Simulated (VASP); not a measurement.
# Run report: AgI, geometry relaxation (part 1 of 2)

- system: AgI (P6₃mc, 4 atoms in the cell)
- method: Kohn-Sham DFT of a periodic cell, PBE, VASP PAW PBE potentials, recommended, no spin polarisation (VASP 6.6.1)

The structure derives from an entry of the Crystallography Open Database.

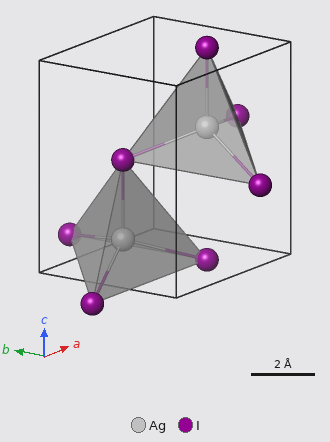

Fig. 1: The starting structure (polyhedral view of the cell of the calculation, seen at an oblique angle; polyhedra are completed across the faces of the cell).

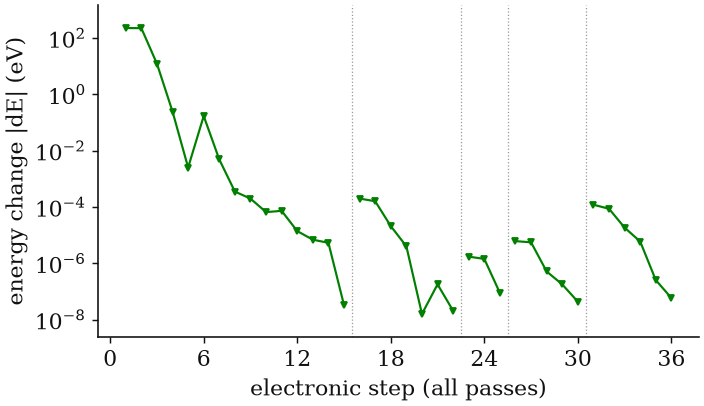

Fig. 2: Convergence of the self-consistent field: energy change |dE| against the electronic step. Each stretch between dotted lines is the SCF of one geometry step of a relaxation. The 5 ionic steps take 3 to 15 electronic steps each. The density is held fixed in the first few steps, and dE rises again when its update begins.

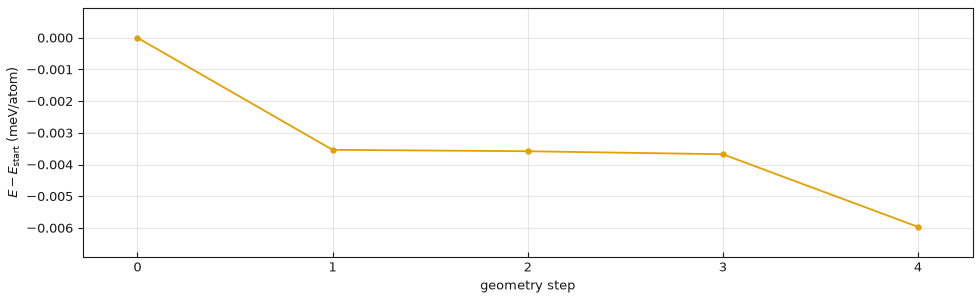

Fig. 3: Progress of the relaxation, step by step (steps are counted from 0). The energy falls by next to nothing (0.0 meV per atom) in 4 geometry steps. Largest force component: 0.001 eV/Å at the start, 0.0039 eV/Å at the end. No atom moves by more than 0.005 Å relative to the cell. The space group stays P6_3mc (No. 186). (Atoms are counted from 1 in the order of the input.)

The input and output of the run follow.

INCAR
```
SYSTEM = AgI
PREC = Accurate
ENCUT = 600
EDIFF = 1E-7
ISMEAR = 0
SIGMA = 0.03
LREAL = .False.
LASPH = .True.
NELM = 80
ALGO = Normal
ISIF = 3
LWAVE = .False.
LCHARG = .False.
GGA = PE
IBRION = 2
NSW = 90
EDIFFG = -0.005
```

KPOINTS
```
Automatic mesh
0
Gamma
  9 9 4
  0 0 0
```

POSCAR
```
AgI                                     
1.0
    4.6769832745      0.0000000000      0.0000000000
   -2.3384916372      4.0503863288     -0.0000000000
    0.0000000000      0.0000000000      7.6709346152
  Ag              I             
     2     2
Direct
     0.6666666667000030    0.3333333332999970    0.6278935223551811
     0.3333333332999970    0.6666666667000030    0.1278935223551810
     0.6666666667000030    0.3333333332999970    0.0021064776448215
     0.3333333332999970    0.6666666667000030    0.5021064776448214
```

Command:
```bash
cat potpaw_PBE.64/Ag/POTCAR potpaw_PBE.64/I/POTCAR > POTCAR
mpirun -np 1 vasp_std > vasp.out
```

OSZICAR
```
N       E                     dE             d eps       ncg     rms          rms(c)
DAV:   1     0.225405101342E+03    0.22541E+03   -0.17059E+04  1584   0.157E+03
DAV:   2     0.267089954580E+01   -0.22273E+03   -0.21629E+03  1794   0.280E+02
DAV:   3    -0.949816433886E+01   -0.12169E+02   -0.12110E+02  1902   0.631E+01
DAV:   4    -0.974225146519E+01   -0.24409E+00   -0.24398E+00  2042   0.948E+00
DAV:   5    -0.974475940885E+01   -0.25079E-02   -0.25078E-02  1976   0.989E-01    0.636E+00
DAV:   6    -0.957581026144E+01    0.16895E+00   -0.64566E-01  1632   0.959E+00    0.469E+00
DAV:   7    -0.958063808737E+01   -0.48278E-02   -0.20163E-01  1650   0.227E+00    0.201E+00
DAV:   8    -0.958028678047E+01    0.35131E-03   -0.13699E-02  1788   0.121E+00    0.550E-01
DAV:   9    -0.958048349744E+01   -0.19672E-03   -0.34787E-03  1806   0.572E-01    0.128E-01
DAV:  10    -0.958054885601E+01   -0.65359E-04   -0.37918E-04  1810   0.203E-01    0.366E-02
DAV:  11    -0.958062131075E+01   -0.72455E-04   -0.21833E-04  1742   0.101E-01    0.639E-02
DAV:  12    -0.958060746190E+01    0.13849E-04   -0.25570E-05  1866   0.541E-02    0.392E-02
DAV:  13    -0.958061431494E+01   -0.68530E-05   -0.67160E-05  1662   0.367E-02    0.562E-02
DAV:  14    -0.958060901286E+01    0.53021E-05   -0.14495E-05  1788   0.214E-02    0.185E-02
DAV:  15    -0.958060904544E+01   -0.32580E-07   -0.18555E-07  1534   0.254E-03
   1 F= -.95806090E+01 E0= -.95806090E+01  d E =-.958061E+01
       N       E                     dE             d eps       ncg     rms          rms(c)
DAV:   1    -0.958080676898E+01   -0.19776E-03   -0.52814E-03  1608   0.576E-01    0.922E-02
DAV:   2    -0.958064779264E+01    0.15898E-03   -0.48148E-04  1728   0.242E-01    0.312E-02
DAV:   3    -0.958062696393E+01    0.20829E-04   -0.48087E-05  1836   0.449E-02    0.209E-02
DAV:   4    -0.958062297549E+01    0.39884E-05   -0.13582E-05  1818   0.328E-02    0.476E-03
DAV:   5    -0.958062299124E+01   -0.15754E-07   -0.31054E-06  1770   0.176E-02    0.561E-03
DAV:   6    -0.958062316889E+01   -0.17765E-06   -0.41548E-07  1620   0.549E-03    0.260E-03
DAV:   7    -0.958062318939E+01   -0.20498E-07   -0.28136E-07  1164   0.639E-03
   2 F= -.95806232E+01 E0= -.95806232E+01  d E =-.141439E-04
       N       E                     dE             d eps       ncg     rms          rms(c)
DAV:   1    -0.958062488071E+01   -0.17118E-05   -0.42866E-05  1596   0.522E-02    0.799E-03
DAV:   2    -0.958062345645E+01    0.14243E-05   -0.36117E-06  1752   0.210E-02    0.272E-03
DAV:   3    -0.958062336834E+01    0.88105E-07   -0.37237E-07  1644   0.394E-03
   3 F= -.95806234E+01 E0= -.95806234E+01  d E =-.143229E-04
       N       E                     dE             d eps       ncg     rms          rms(c)
DAV:   1    -0.958062955197E+01   -0.60955E-05   -0.16612E-04  1596   0.104E-01    0.159E-02
DAV:   2    -0.958062403801E+01    0.55140E-05   -0.15486E-05  1734   0.440E-02    0.590E-03
DAV:   3    -0.958062352943E+01    0.50858E-06   -0.15565E-06  1866   0.815E-03    0.399E-03
DAV:   4    -0.958062370605E+01   -0.17662E-06   -0.44303E-07  1662   0.610E-03    0.926E-04
DAV:   5    -0.958062374909E+01   -0.43036E-07   -0.11121E-07   810   0.339E-03
   4 F= -.95806237E+01 E0= -.95806237E+01  d E =-.147036E-04
       N       E                     dE             d eps       ncg     rms          rms(c)
DAV:   1    -0.958074328130E+01   -0.11958E-03   -0.37723E-03  1596   0.457E-01    0.652E-02
DAV:   2    -0.958065744349E+01    0.85838E-04   -0.22799E-04  1734   0.162E-01    0.256E-02
DAV:   3    -0.958063911242E+01    0.18331E-04   -0.31150E-05  1824   0.370E-02    0.154E-02
DAV:   4    -0.958063322153E+01    0.58909E-05   -0.90597E-06  1818   0.254E-02    0.389E-03
DAV:   5    -0.958063297029E+01    0.25124E-06   -0.16303E-06  1734   0.126E-02    0.392E-03
DAV:   6    -0.958063291207E+01    0.58216E-07   -0.16201E-07   876   0.348E-03
   5 F= -.95806329E+01 E0= -.95806329E+01  d E =-.916299E-05
```

Parts of OUTCAR
```
SYSTEM = AgI
   PREC = Accurate
   ENCUT = 600
   EDIFF = 1E-7
   ISMEAR = 0
   LREAL = .False.
   LASPH = .True.
   NELM = 80
   ISIF = 3
   GGA = PE
   IBRION = 2
   NSW = 90
   EDIFFG = -0.005

 ion  position               nearest neighbor table
   1  0.667  0.333  0.628-   4 2.87   4 2.87   4 2.87   3 2.87
   2  0.333  0.667  0.128-   3 2.87   3 2.87   3 2.87   4 2.87
   3  0.667  0.333  0.002-   2 2.87   2 2.87   2 2.87   1 2.87
   4  0.333  0.667  0.502-   1 2.87   1 2.87   1 2.87   2 2.87

  LATTYP: Found a hexagonal cell.
 ALAT       =     4.6769832745
 C/A-ratio  =     1.6401458301

  Lattice vectors:

 A1 = (   4.6769832745,   0.0000000000,   0.0000000000)
 A2 = (  -2.3384916372,   4.0503863288,   0.0000000000)
 A3 = (   0.0000000000,   0.0000000000,   7.6709346152)

Analysis of symmetry for initial positions (statically):
=====================================================================
 Subroutine PRICEL returns:
 Original cell was already a primitive cell.

 Routine SETGRP: Setting up the symmetry group for a
 hexagonal supercell.

 Subroutine GETGRP returns: Found 12 space group operations
 (whereof  6 operations were pure point group operations)
 out of a pool of 24 trial point group operations.

The static configuration has the point symmetry C_3v.
 The point group associated with its full space group is C_6v.

Analysis of symmetry for dynamics (positions and initial velocities):
=====================================================================
 Subroutine PRICEL returns:
 Original cell was already a primitive cell.

 Routine SETGRP: Setting up the symmetry group for a
 hexagonal supercell.

 Subroutine GETGRP returns: Found 12 space group operations
 (whereof  6 operations were pure point group operations)
 out of a pool of 24 trial point group operations.

The dynamic configuration has the point symmetry C_3v.
 The point group associated with its full space group is C_6v.

 Subroutine INISYM returns: Found 12 space group operations
 (whereof  6 operations are pure point group operations),
 and found     1 'primitive' translations

----------------------------------------------------------------------------------------

                                     Primitive cell

  volume of cell :     145.3150

  direct lattice vectors                    reciprocal lattice vectors
     4.676983275  0.000000000  0.000000000     0.213813037  0.123445015  0.000000000
    -2.338491637  4.050386329  0.000000000     0.000000000  0.246890029  0.000000000
     0.000000000  0.000000000  7.670934615     0.000000000  0.000000000  0.130362211

  length of vectors
     4.676983275  4.676983274  7.670934615     0.246890029  0.246890029  0.130362211

  position of ions in fractional coordinates (direct lattice)
     0.666666667  0.333333333  0.627893522
     0.333333333  0.666666667  0.127893522
     0.666666667  0.333333333  0.002106478
     0.333333333  0.666666667  0.502106478

  ion indices of the primitive-cell ions
   primitive index   ion index
                 1           1
                 2           2
                 3           3
                 4           4

----------------------------------------------------------------------------------------

 KPOINTS: Automatic mesh

Automatic generation of k-mesh.
 Grid dimensions read from file:
 generate k-points for:    9    9    4

 Generating k-lattice:

  Cartesian coordinates                     Fractional coordinates (reciprocal lattice)
     0.023757004  0.013716113  0.000000000     0.111111111 -0.000000000  0.000000000
     0.000000000  0.027432225  0.000000000     0.000000000  0.111111111  0.000000000
     0.000000000  0.000000000  0.032590553     0.000000000  0.000000000  0.250000000

  Length of vectors
     0.027432225  0.027432225  0.032590553

  Shift w.r.t. Gamma in fractional coordinates (k-lattice)
     0.000000000  0.000000000  0.000000000

 Subroutine IBZKPT returns following result:
 ===========================================

 Found     36 irreducible k-points:

 Following reciprocal coordinates:
            Coordinates               Weight
  0.000000  0.000000  0.000000      1.000000
  0.111111 -0.000000  0.000000      6.000000
  0.222222  0.000000  0.000000      6.000000
  0.333333 -0.000000  0.000000      6.000000
  0.444444  0.000000  0.000000      6.000000
  0.111111  0.111111  0.000000      6.000000
  0.222222  0.111111  0.000000     12.000000
  0.333333  0.111111  0.000000     12.000000
  0.444444  0.111111  0.000000      6.000000
  0.222222  0.222222  0.000000      6.000000
  0.333333  0.222222  0.000000     12.000000
  0.333333  0.333333  0.000000      2.000000
  0.000000  0.000000  0.250000      2.000000
  0.111111 -0.000000  0.250000     12.000000
  0.222222  0.000000  0.250000     12.000000
  0.333333 -0.000000  0.250000     12.000000
  0.444444  0.000000  0.250000     12.000000
  0.111111  0.111111  0.250000     12.000000
  0.222222  0.111111  0.250000     24.000000
  0.333333  0.111111  0.250000     24.000000
  0.444444  0.111111  0.250000     12.000000
  0.222222  0.222222  0.250000     12.000000
  0.333333  0.222222  0.250000     24.000000
  0.333333  0.333333  0.250000      4.000000
 [... further k-points ...]
   k-points           NKPTS =     36   k-points in BZ     NKDIM =     36   number of bands    NBANDS=     22
   number of dos      NEDOS =    301   number of ions     NIONS =      4
   total plane-waves  NPLWV = 102400
   dimension x,y,z NGX =    40 NGY =   40 NGZ =   64
   dimension x,y,z NGXF=    80 NGYF=   80 NGZF=  128
   ions per type =               2   2
   NGX,Y,Z   is equivalent  to a cutoff of  14.22, 14.22, 13.87 a.u.
   NGXF,Y,Z  is equivalent  to a cutoff of  28.44, 28.44, 27.74 a.u.
 SYSTEM =  AgI
   PREC   = accura    normal or accurate (medium, high low for compatibility)
   ISTART =      0    job   : 0-new  1-cont  2-samecut
   ICHARG =      2    charge: 1-file 2-atom 10-const
   ISPIN  =      1    spin polarized calculation?
   LNONCOLLINEAR =      F non collinear calculations
   LSORBIT =      F    spin-orbit coupling
   LASPH  =      T    aspherical Exc in radial PAW
   ENCUT  =  600.0 eV  44.10 Ry    6.64 a.u.   9.34  9.34 15.32*2*pi/ulx,y,z
   NELM   =     80;   NELMIN=  2; NELMDL= -5     # of ELM steps
   EDIFF  = 0.1E-06   stopping-criterion for ELM
   LREAL  =      F    real-space projection
   EDIFFG = -.5E-02   stopping-criterion for IOM
   NSW    =     90    number of steps for IOM
   IBRION =      2    ionic relax: 0-MD 1-quasi-New 2-CG
   NFREE  =      1    steps in history (QN), initial steepest desc. (CG)
   ISIF   =      3    stress and relaxation
   ISYM   =      2    0-nonsym 1-usesym 2-fastsym
   POTIM  = 0.5000    time-step for ionic-motion
   TEBEG  =    0.0;   TEEND  =   0.0 temperature during run
   PSTRESS=    0.0 pullay stress
   NELECT =      36.0000    total number of electrons
   NUPDOWN=      -1.0000    fix difference up-down
   EMIN   =  10.00;   EMAX   =-10.00  energy-range for DOS
   EFERMI =   0.00;   METHOD = LEGACY
   ISMEAR =     0;   SIGMA  =   0.03  broadening in eV -4-tet -1-fermi 0-gaus
   EFERMI_NEDOS =   21; number of points for ismear=-14 and -15
   IALGO  =     38    algorithm
   IMIX   =      4    mixing-type and parameters
     AMIX     =   0.40;   BMIX     =  1.00
     AMIX_MAG =   1.60;   BMIX_MAG =  1.00
  volume/ion in A,a.u.               =      36.33       245.16
  Fermi-wavevector in a.u.,A,eV,Ry     =   1.028187  1.942992 14.383653  1.057169
  Thomas-Fermi vector in A             =   2.162171
   LORBIT       =      0    0 simple, 1 ext, 2 COOP (PROOUT), +10 PAW based schemes
   GGA     = PE    functional components
   LHFCALC =     F    Hartree Fock is set to
   AEXX    =    0.0000 exact exchange contribution
   IVDW    =     0    specifies the selected vdW correction
   LEPSILON=     F    determine dielectric tensor
   LRPA    =     F    only Hartree local field effects (RPA)
 conjugate gradient relaxation of ions
 non-spin polarized calculation
 Gauss-broadening in eV      SIGMA  =   0.03
  energy-cutoff  :      600.00
  volume of cell :      145.32
 maximum number of plane-waves:      4902
 NGX is ok and might be reduce to    40
   NGX = 19   NGY = 19   NGZ = 31

--------------------------------------- Ionic step        1  -------------------------------------------

 number of electron      36.0000001 magnetization

 Free energy of the ion-electron system (eV)
  ---------------------------------------------------
  ext. energy  EPLUGINS =         0.00000000
  ---------------------------------------------------
  free energy    TOTEN  =        -9.58060905 eV

  energy without entropy =       -9.58060905  energy(sigma->0) =       -9.58060905

------------------------ aborting loop because EDIFF is reached ----------------------------------------

  FORCE on cell =-STRESS in cart. coord.  units (eV):
  Direction    XX          YY          ZZ          XY          YZ          ZX
  --------------------------------------------------------------------------------------
  -------------------------------------------------------------------------------------
  Total        0.0021045      0.0021045     -0.0509606      0.0000000      0.0000000      0.0000000
  in kB        0.0232032      0.0232032     -0.5618686      0.0000000      0.0000000      0.0000000
  external PRESSURE =      -0.1718207 kB  Pullay stress =       0.0000000 kB

 VOLUME and BASIS-vectors are now :
 -----------------------------------------------------------------------------
  energy-cutoff  :      600.00
  volume of cell :      145.32
      direct lattice vectors                 reciprocal lattice vectors
     4.676983275  0.000000000  0.000000000     0.213813037  0.123445015  0.000000000
    -2.338491637  4.050386329  0.000000000     0.000000000  0.246890029  0.000000000
     0.000000000  0.000000000  7.670934615     0.000000000  0.000000000  0.130362211

 POSITION                                       TOTAL-FORCE (eV/Angst)
 -----------------------------------------------------------------------------------
      2.33849      1.35013      4.81653         0.000000     -0.000000      0.001024
     -0.00000      2.70026      0.98106         0.000000     -0.000000      0.001024
      2.33849      1.35013      0.01616        -0.000000      0.000000     -0.001024
     -0.00000      2.70026      3.85163         0.000000     -0.000000     -0.001024
 -----------------------------------------------------------------------------------
    total drift:                               -0.000000      0.000000     -0.000366

  FREE ENERGIE OF THE ION-ELECTRON SYSTEM (eV)
  ---------------------------------------------------
  free  energy   TOTEN  =        -9.5806090454 eV

  energy  without entropy=       -9.5806090454  energy(sigma->0) =       -9.58060905
```

Cost: the PBE cell relaxation behind this (4 atoms in its input) needed 3.4 min of wall time on one MPI rank of Intel Xeon 6975P-C (Granite Rapids). The host was shared, so the time is rough.
